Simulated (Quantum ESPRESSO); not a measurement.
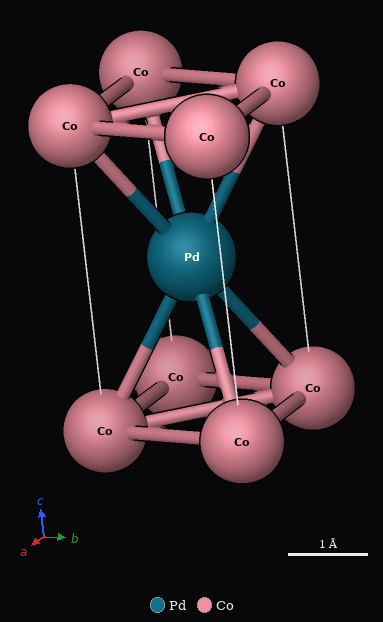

**Figure 1.** The input geometry (ball-and-stick view of the reduced cell, seen slightly off an axis). An atom can appear more than once, as a periodic image. Near neighbours in the periodic cell (some may lie outside the picture): Pd has 6 Co at 2.64 to 2.66 Å and 6 Pd at 2.67 to 2.72 Å; Co has 6 Co at 2.67 to 2.72 Å and 6 Pd at 2.64 to 2.66 Å.

## Geometry relaxation, with input and output: CoPd

The run: geometry relaxation of CoPd (P-1, 2 atoms in the cell). Method and program: Kohn-Sham DFT of a periodic cell, PBEsol, GBRV 1.5 PBEsol, spin-polarised (Quantum ESPRESSO 7.5).

The structure derives from a Materials Project entry.

### The input
```
&CONTROL
  calculation = 'relax'
  prefix = 'pwscf'
  outdir = './tmp'
  pseudo_dir = './pseudo'
  tprnfor = .true.
  tstress = .true.
  disk_io = 'low'
  nstep = 40
  forc_conv_thr = 0.0004
  etot_conv_thr = 1d-05
/
&SYSTEM
  ibrav = 0
  celldm(1) = 8
  nat = 2
  ntyp = 2
  ecutwfc = 56
  ecutrho = 448
  nbnd = 27
  occupations = 'smearing'
  smearing = 'fd'
  degauss = 0.00367493
  nspin = 2
  starting_magnetization(1) = 0
  starting_magnetization(2) = 0.1176
/
&ELECTRONS
  conv_thr = 4d-10
  electron_maxstep = 120
  mixing_beta = 0.3
/
&IONS
  ion_dynamics = 'bfgs'
/
ATOMIC_SPECIES
Pd   106.4200 pd_pbesol_v1.4.uspp.F.UPF
Co    58.9332 co_pbesol_v1.2.uspp.F.UPF
CELL_PARAMETERS alat
  0.3160950358474   0.1803780166565   1.0142914543156
 -0.3197661823177   0.1867366288202   1.0142914543156
  0.0036711464467  -0.3671146454767   1.0142914543156
ATOMIC_POSITIONS crystal
Pd     0.5000000000    0.5000000000    0.5000000000
Co     0.0000000000    0.0000000000    0.0000000000
K_POINTS automatic
5 5 5 0 0 0
```

Machine: 2 threads of AMD EPYC (Zen 3), 32 GiB of memory available, shared host.

Command:
```bash
OMP_NUM_THREADS=1 mpirun -n 2 pw.x -nk 2 -in pw.in > pw.out
```

### What the program printed
```
This program is part of the open-source Quantum ESPRESSO suite
     for quantum simulation of materials; please cite
         "P. Giannozzi et al., J. Phys.:Condens. Matter 21 395502 (2009);
         "P. Giannozzi et al., J. Phys.:Condens. Matter 29 465901 (2017);
         "P. Giannozzi et al., J. Chem. Phys. 152 154105 (2020);
          URL
     in publications or presentations arising from this work. More details at

     Message from routine setup:
     using ibrav=0 with symmetry is DISCOURAGED, use correct ibrav instead

     K-points division:     npool     =       2
     Subspace diagonalization in iterative solution of the eigenvalue problem:
     a serial algorithm will be used

     G-vector sticks info
     --------------------
     sticks:   dense  smooth     PW     G-vecs:    dense   smooth      PW
     Sum        1495     751    241                29073    10269    1957

     Using Slab Decomposition

     bravais-lattice index     =            0
     lattice parameter (alat)  =       8.0000  a.u.
     unit-cell volume          =     181.8212 (a.u.)^3
     number of atoms/cell      =            2
     number of atomic types    =            2
     number of electrons       =        33.00
     number of Kohn-Sham states=           27
     kinetic-energy cutoff     =      56.0000  Ry
     charge density cutoff     =     448.0000  Ry
     scf convergence threshold =      4.0E-10
     mixing beta               =       0.3000
     number of iterations used =            8  plain     mixing
     energy convergence thresh.=      1.0E-05
     force convergence thresh. =      4.0E-04
     Exchange-correlation= SLA  PW   PSX  PSC
                           (   1   4  10   8   0   0   0)
     nstep                     =           40

     celldm(1)=   8.000000  celldm(2)=   0.000000  celldm(3)=   0.000000
     celldm(4)=   0.000000  celldm(5)=   0.000000  celldm(6)=   0.000000

     crystal axes: (cart. coord. in units of alat)
               a(1) = (   0.316095   0.180378   1.014291 )
               a(2) = (  -0.319766   0.186737   1.014291 )
               a(3) = (   0.003671  -0.367115   1.014291 )

     reciprocal axes: (cart. coord. in units 2 pi/alat)
               b(1) = (  1.581908  0.923801  0.328637 )
               b(2) = ( -1.563747  0.892344  0.328637 )
               b(3) = ( -0.018161 -1.816145  0.328637 )

     PseudoPot. # 1 for Pd read from file:
     pd_pbesol_v1.4.uspp.F.UPF
     Pseudo is Ultrasoft + core correction, Zval = 16.0
     Generated by new atomic code, or converted to UPF format
     Using radial grid of  887 points,  6 beta functions with:
                l(1) =   0
                l(2) =   0
                l(3) =   1
                l(4) =   1
                l(5) =   2
                l(6) =   2
     Q(r) pseudized with  8 coefficients,  rinner =    1.130   1.130   1.130
                                                       1.130   1.130

     PseudoPot. # 2 for Co read from file:
     co_pbesol_v1.2.uspp.F.UPF
     Pseudo is Ultrasoft + core correction, Zval = 17.0
     Generated by new atomic code, or converted to UPF format
     Using radial grid of  863 points,  6 beta functions with:
                l(1) =   0
                l(2) =   0
                l(3) =   1
                l(4) =   1
                l(5) =   2
                l(6) =   2
     Q(r) pseudized with  8 coefficients,  rinner =    1.200   1.200   1.200
                                                       1.200   1.200

     atomic species   valence    mass     pseudopotential
     Pd               16.00   106.42000     Pd( 1.00)
     Co               17.00    58.93320     Co( 1.00)

     Starting magnetic structure
     atomic species   magnetization
     Pd              0.000
     Co              0.118

      2 Sym. Ops., with inversion, found

   Cartesian axes

     site n.     atom                  positions (alat units)
         1        Pd     tau(   1) = (  -0.0000000   0.0000000   1.5214372  )
         2        Co     tau(   2) = (   0.0000000   0.0000000   0.0000000  )

     number of k points=    63  Fermi-Dirac smearing, width (Ry)=  0.0037
                       cart. coord. in units 2pi/alat
        k(    1) = (   0.0000000   0.0000000   0.0000000), wk =   0.0080000
        k(    2) = (  -0.0036323  -0.3632290   0.0657273), wk =   0.0160000
        k(    3) = (  -0.0072646  -0.7264579   0.1314547), wk =   0.0160000
        k(    4) = (  -0.3127494   0.1784688   0.0657273), wk =   0.0160000
        k(    5) = (  -0.3163816  -0.1847601   0.1314547), wk =   0.0160000
        k(    6) = (  -0.3200139  -0.5479891   0.1971820), wk =   0.0160000
        k(    7) = (  -0.3054848   0.9049267  -0.0657273), wk =   0.0160000
        k(    8) = (  -0.3091171   0.5416978  -0.0000000), wk =   0.0160000
        k(    9) = (  -0.6254987   0.3569376   0.1314547), wk =   0.0160000
        k(   10) = (  -0.6291310  -0.0062913   0.1971820), wk =   0.0160000
        k(   11) = (  -0.6327633  -0.3695203   0.2629093), wk =   0.0160000
        k(   12) = (  -0.6182341   1.0833955  -0.0000000), wk =   0.0160000
        k(   13) = (  -0.6218664   0.7201666   0.0657273), wk =   0.0160000
        k(   14) = (   0.3163816   0.1847601   0.0657273), wk =   0.0160000
        k(   15) = (   0.3127494  -0.1784688   0.1314547), wk =   0.0160000
        k(   16) = (   0.3091171  -0.5416978   0.1971820), wk =   0.0160000
        k(   17) = (   0.3236462   0.9112180  -0.0657273), wk =   0.0160000
        k(   18) = (   0.3200139   0.5479891   0.0000000), wk =   0.0160000
        k(   19) = (   0.0036323   0.3632290   0.1314547), wk =   0.0160000
        k(   20) = (   0.0000000   0.0000000   0.1971820), wk =   0.0160000
        k(   21) = (  -0.0036323  -0.3632290   0.2629093), wk =   0.0160000
        k(   22) = (   0.0108969   1.0896869   0.0000000), wk =   0.0160000
        k(   23) = (   0.0072646   0.7264579   0.0657273), wk =   0.0160000
        k(   24) = (  -0.3091171   0.5416978   0.1971820), wk =   0.0160000
        k(   25) = (  -0.3127494   0.1784688   0.2629093), wk =   0.0160000
        k(   26) = (  -0.3163816  -0.1847601   0.3286366), wk =   0.0160000
        k(   27) = (  -0.3018525   1.2681557   0.0657273), wk =   0.0160000
        k(   28) = (  -0.3054848   0.9049267   0.1314547), wk =   0.0160000
        k(   29) = (   0.9418804  -0.1721775  -0.0657273), wk =   0.0160000
        k(   30) = (   0.9382481  -0.5354065   0.0000000), wk =   0.0160000
        k(   31) = (   0.9346158  -0.8986354   0.0657273), wk =   0.0160000
        k(   32) = (   0.9491449   0.5542804  -0.1971820), wk =   0.0160000
        k(   33) = (   0.9455126   0.1910514  -0.1314547), wk =   0.0160000
        k(   34) = (   0.6291310   0.0062913   0.0000000), wk =   0.0160000
        k(   35) = (   0.6254987  -0.3569376   0.0657273), wk =   0.0160000
        k(   36) = (   0.6218664  -0.7201666   0.1314547), wk =   0.0160000
        k(   37) = (   0.6363956   0.7327492  -0.1314547), wk =   0.0160000
        k(   38) = (   0.6327633   0.3695203  -0.0657273), wk =   0.0160000
        k(   39) = (   0.6327633   0.3695203   0.1314547), wk =   0.0160000
        k(   40) = (   0.6291310   0.0062913   0.1971820), wk =   0.0160000
        k(   41) = (   0.6254987  -0.3569376   0.2629093), wk =   0.0160000
        k(   42) = (   0.6400279   1.0959782   0.0000000), wk =   0.0160000
        k(   43) = (   0.6363956   0.7327492   0.0657273), wk =   0.0160000
        k(   44) = (   0.3200139   0.5479891   0.1971820), wk =   0.0160000
        k(   45) = (   0.3163816   0.1847601   0.2629093), wk =   0.0160000
        k(   46) = (   0.3127494  -0.1784688   0.3286366), wk =   0.0160000
        k(   47) = (   0.3272785   1.2744470   0.0657273), wk =   0.0160000
        k(   48) = (   0.3236462   0.9112180   0.1314547), wk =   0.0160000
        k(   49) = (   0.0072646   0.7264579   0.2629093), wk =   0.0160000
        k(   50) = (   0.0036323   0.3632290   0.3286366), wk =   0.0160000
        k(   51) = (   0.0000000   0.0000000   0.3943640), wk =   0.0160000
        k(   52) = (   0.0145292   1.4529158   0.1314547), wk =   0.0160000
        k(   53) = (   0.0108969   1.0896869   0.1971820), wk =   0.0160000
        k(   54) = (   1.2582620   0.0125826   0.0000000), wk =   0.0160000
        k(   55) = (   1.2546297  -0.3506463   0.0657273), wk =   0.0160000
        k(   56) = (   1.2509974  -0.7138753   0.1314547), wk =   0.0160000
        k(   57) = (   1.2655266   0.7390405  -0.1314547), wk =   0.0160000
        k(   58) = (   1.2618943   0.3758116  -0.0657273), wk =   0.0160000
        k(   59) = (   0.9455126   0.1910514   0.0657273), wk =   0.0160000
        k(   60) = (   0.9418804  -0.1721775   0.1314547), wk =   0.0160000
        k(   61) = (   0.9382481  -0.5354065   0.1971820), wk =   0.0160000
        k(   62) = (   0.9527772   0.9175093  -0.0657273), wk =   0.0160000
        k(   63) = (   0.9491449   0.5542804   0.0000000), wk =   0.0160000

     Dense  grid:    29073 G-vectors     FFT dimensions: (  60,  60,  60)

     Smooth grid:    10269 G-vectors     FFT dimensions: (  45,  45,  45)

     Check: negative core charge=   -0.000015
     Generating pointlists ...
     new r_m :   0.2575 (alat units)  2.0599 (a.u.) for type    1
     new r_m :   0.2575 (alat units)  2.0599 (a.u.) for type    2

     Initial potential from superposition of free atoms

     starting charge      31.5000, renormalised to      33.0000

     negative rho (up, down):  3.864E-02 3.865E-02
     Starting wfcs are   25 randomized atomic wfcs +    2 random wfcs

     Self-consistent Calculation

     iteration #  1     ecut=    56.00 Ry     beta= 0.30
     Davidson diagonalization with overlap
     ethr =  1.00E-02,  avg # of iterations =  4.7

     negative rho (up, down):  3.833E-02 3.829E-02

     total energy              =    -495.68166900 Ry
     estimated scf accuracy    <       6.65122940 Ry

     total magnetization       =     1.79 Bohr mag/cell
     absolute magnetization    =     1.84 Bohr mag/cell

     iteration #  2     ecut=    56.00 Ry     beta= 0.30
     Davidson diagonalization with overlap
     ethr =  1.00E-02,  avg # of iterations =  2.0

     negative rho (up, down):  3.849E-02 3.841E-02

     total energy              =    -496.87966187 Ry
     estimated scf accuracy    <       0.04180132 Ry

     total magnetization       =     2.03 Bohr mag/cell
     absolute magnetization    =     2.14 Bohr mag/cell

     iteration #  3     ecut=    56.00 Ry     beta= 0.30
     Davidson diagonalization with overlap
     ethr =  1.27E-04,  avg # of iterations =  2.3

     negative rho (up, down):  3.854E-02 3.845E-02

     total energy              =    -496.87864126 Ry
     estimated scf accuracy    <       0.25028076 Ry

     total magnetization       =     2.60 Bohr mag/cell
     absolute magnetization    =     2.66 Bohr mag/cell

     iteration #  4     ecut=    56.00 Ry     beta= 0.30
     Davidson diagonalization with overlap
     ethr =  1.27E-04,  avg # of iterations =  1.1

     negative rho (up, down):  3.884E-02 3.861E-02

     total energy              =    -496.88717986 Ry
     estimated scf accuracy    <       0.00880025 Ry

     total magnetization       =     2.19 Bohr mag/cell
     absolute magnetization    =     2.31 Bohr mag/cell

     iteration #  5     ecut=    56.00 Ry     beta= 0.30
     Davidson diagonalization with overlap
     ethr =  2.67E-05,  avg # of iterations =  1.6

     negative rho (up, down):  3.895E-02 3.863E-02

     total energy              =    -496.88741605 Ry
     estimated scf accuracy    <       0.00385832 Ry

     total magnetization       =     2.19 Bohr mag/cell
     absolute magnetization    =     2.35 Bohr mag/cell

     iteration #  6     ecut=    56.00 Ry     beta= 0.30
     Davidson diagonalization with overlap
     ethr =  1.17E-05,  avg # of iterations =  1.7

     negative rho (up, down):  3.905E-02 3.868E-02

     total energy              =    -496.88764999 Ry
     estimated scf accuracy    <       0.02331266 Ry

     total magnetization       =     2.38 Bohr mag/cell
     absolute magnetization    =     2.53 Bohr mag/cell

     iteration #  7     ecut=    56.00 Ry     beta= 0.30
     Davidson diagonalization with overlap
     ethr =  1.17E-05,  avg # of iterations =  1.0

     negative rho (up, down):  3.910E-02 3.868E-02

     total energy              =    -496.88883265 Ry
     estimated scf accuracy    <       0.00011207 Ry

     total magnetization       =     2.30 Bohr mag/cell
     absolute magnetization    =     2.48 Bohr mag/cell

     iteration #  8     ecut=    56.00 Ry     beta= 0.30
     Davidson diagonalization with overlap
     ethr =  3.40E-07,  avg # of iterations =  1.2

     negative rho (up, down):  3.919E-02 3.864E-02

     total energy              =    -496.88884256 Ry
     estimated scf accuracy    <       0.00019830 Ry

     total magnetization       =     2.33 Bohr mag/cell
     absolute magnetization    =     2.51 Bohr mag/cell

     iteration #  9     ecut=    56.00 Ry     beta= 0.30
     Davidson diagonalization with overlap
     ethr =  3.40E-07,  avg # of iterations =  1.5

     negative rho (up, down):  3.917E-02 3.862E-02

     total energy              =    -496.88890278 Ry
     estimated scf accuracy    <       0.00001984 Ry

     total magnetization       =     2.36 Bohr mag/cell
     absolute magnetization    =     2.55 Bohr mag/cell

     iteration # 10     ecut=    56.00 Ry     beta= 0.30
     Davidson diagonalization with overlap
     ethr =  6.01E-08,  avg # of iterations =  1.0

     negative rho (up, down):  3.918E-02 3.861E-02

     total energy              =    -496.88890552 Ry
     estimated scf accuracy    <       0.00000569 Ry

     total magnetization       =     2.36 Bohr mag/cell
     absolute magnetization    =     2.55 Bohr mag/cell

     iteration # 11     ecut=    56.00 Ry     beta= 0.30
     Davidson diagonalization with overlap
     ethr =  1.72E-08,  avg # of iterations =  1.1

     negative rho (up, down):  3.917E-02 3.860E-02

     total energy              =    -496.88890710 Ry
     estimated scf accuracy    <       0.00000026 Ry

     total magnetization       =     2.37 Bohr mag/cell
     absolute magnetization    =     2.55 Bohr mag/cell

     iteration # 12     ecut=    56.00 Ry     beta= 0.30
     Davidson diagonalization with overlap
     ethr =  7.83E-10,  avg # of iterations =  2.0

     negative rho (up, down):  3.918E-02 3.860E-02

     total energy              =    -496.88890721 Ry
     estimated scf accuracy    <       0.00000024 Ry

     total magnetization       =     2.37 Bohr mag/cell
     absolute magnetization    =     2.56 Bohr mag/cell

     iteration # 13     ecut=    56.00 Ry     beta= 0.30
     Davidson diagonalization with overlap
     ethr =  7.24E-10,  avg # of iterations =  1.0

     negative rho (up, down):  3.918E-02 3.860E-02

     total energy              =    -496.88890722 Ry
     estimated scf accuracy    <       0.00000001 Ry

     total magnetization       =     2.37 Bohr mag/cell
     absolute magnetization    =     2.56 Bohr mag/cell

     iteration # 14     ecut=    56.00 Ry     beta= 0.30
     Davidson diagonalization with overlap
     ethr =  3.64E-11,  avg # of iterations =  1.1

     negative rho (up, down):  3.918E-02 3.860E-02

     Magnetic moment per site  (integrated on atomic sphere of radius R)
     atom   1 (R=0.257)  charge= 14.2132  magn=  0.3868
     atom   2 (R=0.257)  charge= 15.7308  magn=  2.0667

     End of self-consistent calculation

     Number of k-points >= 100: set verbosity='high' to print the bands.

     the Fermi energy is    17.6312 ev

!    total energy              =    -496.88890723 Ry
     estimated scf accuracy    <          3.8E-10 Ry
     smearing contrib. (-TS)   =      -0.00205285 Ry
     internal energy E=F+TS    =    -496.88685438 Ry

     The total energy is F=E-TS. E is the sum of the following terms:
     one-electron contribution =    -213.71160456 Ry
     hartree contribution      =     130.10989558 Ry
     xc contribution           =     -63.43618134 Ry
     ewald contribution        =    -349.84896406 Ry

     total magnetization       =     2.37 Bohr mag/cell
     absolute magnetization    =     2.56 Bohr mag/cell

     convergence has been achieved in  14 iterations

     negative rho (up, down):  3.918E-02 3.860E-02

     Forces acting on atoms (cartesian axes, Ry/au):

     atom    1 type  1   force =     0.00000000    0.00000000    0.00000000
     atom    2 type  2   force =     0.00000000    0.00000000    0.00000000

     Total force =     0.000000     Total SCF correction =     0.000000

     Computing stress (Cartesian axis) and pressure

     negative rho (up, down):  3.918E-02 3.860E-02
          total   stress  (Ry/bohr**3)                   (kbar)     P=      -77.75
  -0.00042421   0.00007911  -0.00005053          -62.40       11.64       -7.43
   0.00007911  -0.00041999   0.00000017           11.64      -61.78        0.02
  -0.00005053   0.00000017  -0.00074150           -7.43        0.02     -109.08

     BFGS Geometry Optimization
     Energy error            =      0.0E+00 Ry
     Gradient error          =      0.0E+00 Ry/Bohr

     bfgs converged in   1 scf cycles and   0 bfgs steps
     (criteria: energy <  1.0E-05 Ry, force <  4.0E-04 Ry/Bohr)

     End of BFGS Geometry Optimization

     Final energy             =    -496.8889072277 Ry
Begin final coordinates

ATOMIC_POSITIONS (crystal)
Pd               0.5000000000        0.5000000000        0.5000000000
Co               0.0000000000        0.0000000000        0.0000000000
End final coordinates

=------------------------------------------------------------------------------=
   JOB DONE.
=------------------------------------------------------------------------------=
```

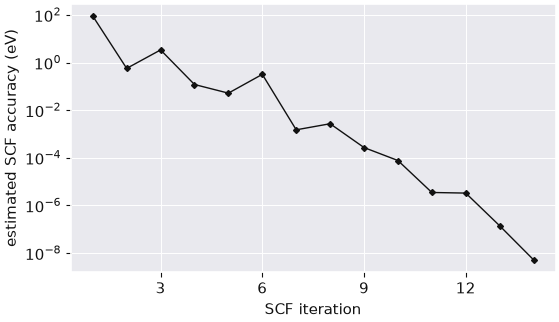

**Figure 2.** Convergence of the self-consistent field: estimated SCF accuracy against the iteration. The field takes 14 iterations in all.

### Summary

| quantity | value |
| --- | --- |
| outcome | converged |
| space group (tolerance 0.01 Å) | P-1 (2) |
| electrons treated | 33 |
| free energy | −6760.5180 eV |
| Fermi energy | 17.631 eV |
| gap on the k-point mesh | none (metallic) |
| net moment of the cell | 2.37 μB |
| integrated absolute moment | 2.56 μB |
| pressure | −7.78 GPa |
| final volume | 26.94 Å³ |
| largest force (length of the vector) | under 0.001 eV/Å |
| wall time | 2.1 min (CPU time 4.1 min) |
| peak memory | 0.32 GiB |

Notes on the run: negative rho. Points of doubt noted for this run: coarse mesh. The k-point mesh may be coarse for a cell of this size, so the results may not be converged.
